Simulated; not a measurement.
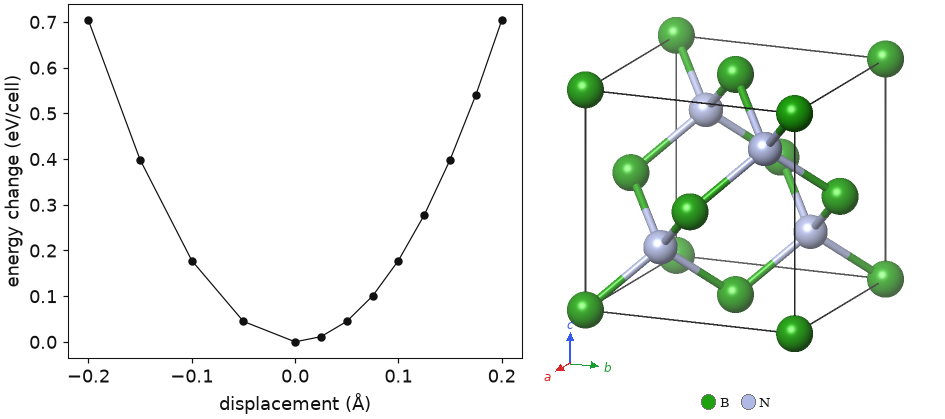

The plot gives the computed energy change against displacement for BN, space group F-43m (No. 216). The cell is drawn beside the plot.

The given structure:
```xyz
8
Lattice="3.6260 0.0000 0.0000 0.0000 -3.6260 0.0000 0.0000 0.0000 -3.6260" Properties=species:S:1:pos:R:3 pbc="T T T"
B     0.0000   -1.8130   -1.8130
B     1.8130    0.0000   -1.8130
B     1.8130   -1.8130    0.0000
B     0.0000    0.0000    0.0000
N     2.7195   -2.7195   -2.7195
N     0.9065   -0.9065   -2.7195
N     0.9065   -2.7195   -0.9065
N     2.7195   -0.9065   -0.9065
```

Method: one atom of a crystal moved along a line, all else fixed, by plane-wave density functional theory with PAW datasets, free energies less that of the undisturbed cell; scalar-relativistic. Level: r2SCAN, no spin polarisation.

```csv
setting,value
wave cutoff,500 eV
k mesh,6×6×6
occupations,Gaussian
smearing width,0.05 eV
k shift,"(0, 0, 0) (mesh steps)"
start,as given
moved atom,5
direction,"(0, 0, 1) (Cartesian unit vector)"
```

The points at displacement −0.15, −0.05, 0.1 and 0.2 follow from computed ones by symmetry.

### Is the starting structure at a minimum along this coordinate?

Yes: the energy rises on both sides of the starting structure, which is therefore a minimum along this path.

### What does the calculation give for the harmonic force constant k (E = k x²/2 near the start)?

35.7 eV/Å².

Limits of the calculation: reference crystal is not relaxed.

Cost: 9 of the runs behind this (r2SCAN single point; inputs of 8 atoms) needed 3.2 to 8.4 s of wall time each (median 3.4 s), on 2 threads of AMD EPYC (Zen 3) or Intel Xeon 6975P-C (Granite Rapids). Launch command: `dft run input.yaml --threads 2 --pin off --max-ram 5120MiB --backend cpu --events-out ev --progress --plain --runs-dir out`. The hosts were shared with other jobs. The program was a development build.
